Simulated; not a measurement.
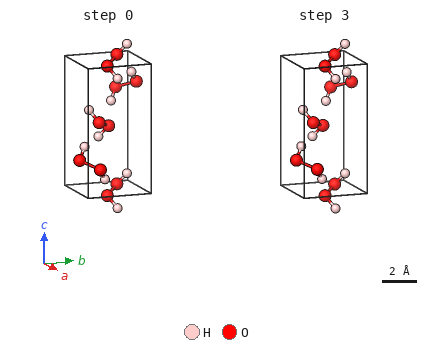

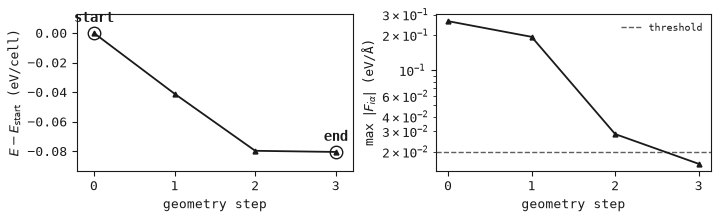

First and last geometry of a relaxation of a crystal of HO (set up in P4_12_12), with the history of the run. A ball-and-stick model of the cell of the calculation, seen slightly off an axis.

Theory: DFT, PBE, plane-wave PAW, default files, scalar-relativistic, frozen cores. Settings: plane-wave cutoff 420 eV; k-point mesh 8 × 8 × 4; occupations fermi dirac; smearing width 0.05 eV; no spin polarisation; potentials kind: paw, frozen_core: stored; atoms relaxed in a fixed cell; force threshold 0.02 eV/Å; at most 60 steps.

Read the history and describe the run.

It converged. The largest moves, 0.13 Å, are those of H atoms. By element the largest moves are H 0.13 Å, O 0.12 Å. The lattice vectors keep their values. Among the contacts that change: H–O 0.989 → 1.006 Å, O–O 1.453 → 1.459 Å. The space group stays P4_12_12 (No. 92). The energy falls by 80.5 meV per cell of the calculation in 3 geometry steps. Largest force component: 0.26 eV/Å at the start, 0.016 eV/Å at the end. The run took 45 s on 1 thread of Intel(R) Xeon(R) Platinum 8375C CPU @ 2.90GHz (Ice Lake), with other jobs on the host, peak memory 0.55 GiB.
